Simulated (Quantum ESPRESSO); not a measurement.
# Energy of GaIr along an even scaling of the cell

System: GaIr (Pm-3m, 2 atoms in the cell).
Method: Kohn-Sham DFT of a periodic cell, PBE, SSSP 1.3 efficiency PBE, no spin polarisation (Quantum ESPRESSO 7.5).

The 7 runs differ only in the geometry, by an even scaling of the cell at fixed fractional positions. The structure derives from an entry of the Crystallography Open Database.

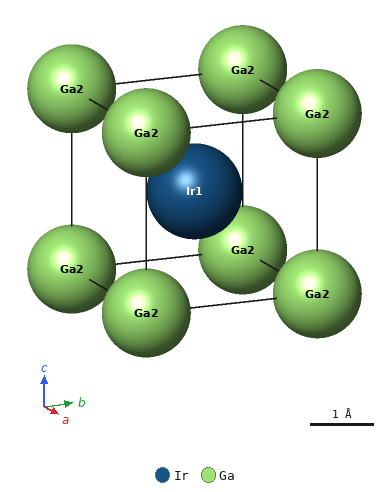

Figure 1. The structure of run 4 (spheres-only view of the cell of the calculation, seen slightly off an axis; atoms are numbered from 1 in the order of the input).

### Input of run 4
```
&CONTROL
  calculation = 'scf'
  prefix = 'pwscf'
  outdir = './tmp'
  pseudo_dir = './pseudo'
  tprnfor = .true.
  tstress = .true.
  disk_io = 'nowf'
/
&SYSTEM
  ibrav = 0
  nat = 2
  ntyp = 2
  ecutwfc = 70
  ecutrho = 560
  nbnd = 21
  occupations = 'smearing'
  smearing = 'fd'
  degauss = 0.00367493
/
&ELECTRONS
  conv_thr = 4d-10
  electron_maxstep = 120
  mixing_beta = 0.5
/
ATOMIC_SPECIES
Ir   192.2170 Ir_pbe_v1.2.uspp.F.UPF
Ga    69.7230 Ga.pbe-dn-kjpaw_psl.1.0.0.UPF
CELL_PARAMETERS angstrom
   3.0040000000    0.0000000000    0.0000000000
   0.0000000000    3.0040000000    0.0000000000
   0.0000000000    0.0000000000    3.0040000000
ATOMIC_POSITIONS crystal
Ir     0.5000000000    0.5000000000    0.5000000000
Ga     0.0000000000    0.0000000000    0.0000000000
K_POINTS automatic
9 9 9 0 0 0
```

Command:
```bash
OMP_NUM_THREADS=1 pw.x -in pw.in > pw.out
```

Run 3 differs from it as follows:
```diff
-   3.0040000000    0.0000000000    0.0000000000
-   0.0000000000    3.0040000000    0.0000000000
-   0.0000000000    0.0000000000    3.0040000000
+   2.9838383187    0.0000000000    0.0000000000
+   0.0000000000    2.9838383187    0.0000000000
+   0.0000000000    0.0000000000    2.9838383187
```

### Results, with one run withheld

| run | volume per atom (Å³) | free energy per atom, from the lowest run given (meV) | pressure (GPa) | gap on the mesh (eV) |
| --- | --- | --- | --- | --- |
| 1 | 12.741 | 142.78 | 32.55 | 0.00 |
| 2 | 13.012 | 93.28 | 25.17 | 0.00 |
| 3 | 13.283 | ? | ? | ? |
| 4 | 13.554 | 28.53 | 12.71 | 0.00 |
| 5 | 13.825 | 10.89 | 7.47 | 0.00 |
| 6 | 14.096 | 1.68 | 2.80 | 0.00 |
| 7 | 14.367 | 0.00 | −1.38 | 0.07 |

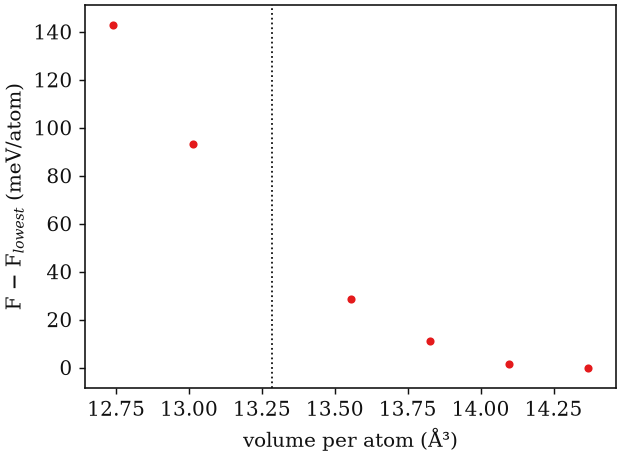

Figure 2. Free energy per atom of the runs given; the dotted line marks run 3.

Estimate the energy of run 3 from the others.

A cubic polynomial in V^(−2/3) (the Birch–Murnaghan form), fitted to the 6 runs given, misses them by under 0.01 meV per atom. With x = V^(−2/3) − 0.17569 Å⁻², it reads F = 26.499 + 9116.6 x + 7.8898e+05 x² + 2.0303e+06 x³ (meV per atom). At run 3 it gives 55.62 meV per atom, and the run itself gives 55.60. The slope of the fit gives a pressure −dF/dV of 19.02 GPa there, and the run prints 18.59 GPa. The two needn't agree exactly: the fit is approximate, and the printed stress carries an error of its own. The fit has its minimum at 14.295 Å³ per atom, where V d²F/dV² gives 216 GPa: the bulk modulus at this level, since symmetry fixes the shape and the positions. The gap on the mesh lies between 0.00 eV (run 1) and 0.07 eV (run 7); run 3 has 0.00 eV. These are gaps of this functional on this mesh, which can miss the band edges; they aren't the measured gap.

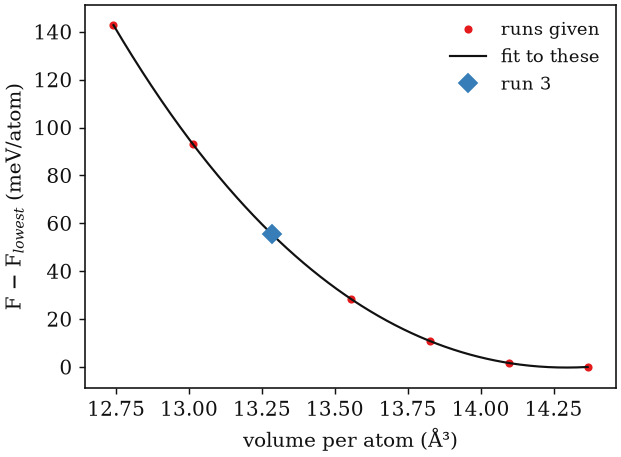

Figure 3. The fit and the withheld run.

### Some lines of the output (run 3)
```
[...]
     total energy              =    -459.75496417 Ry
     total energy              =    -459.75478769 Ry
     total energy              =    -459.75540986 Ry
     total energy              =    -459.75554374 Ry
     total energy              =    -459.75555012 Ry
     total energy              =    -459.75555444 Ry
     total energy              =    -459.75555452 Ry
     total energy              =    -459.75555453 Ry
     total energy              =    -459.75555454 Ry
     the Fermi energy is    21.2327 ev
!    total energy              =    -459.75555454 Ry
     The total energy is F=E-TS. E is the sum of the following terms:
     Computing stress (Cartesian axis) and pressure
          total   stress  (Ry/bohr**3)                   (kbar)     P=      185.91
```

Notes on the run: negative rho. Spin–orbit coupling is left out, which matters for Ir.

Run times: 7 timed runs behind this (PBE single point; inputs of 2 atoms) took 38 to 69 s of wall time each (median 53 s), on one thread of Arm Neoverse V1. The hosts were shared with other jobs.
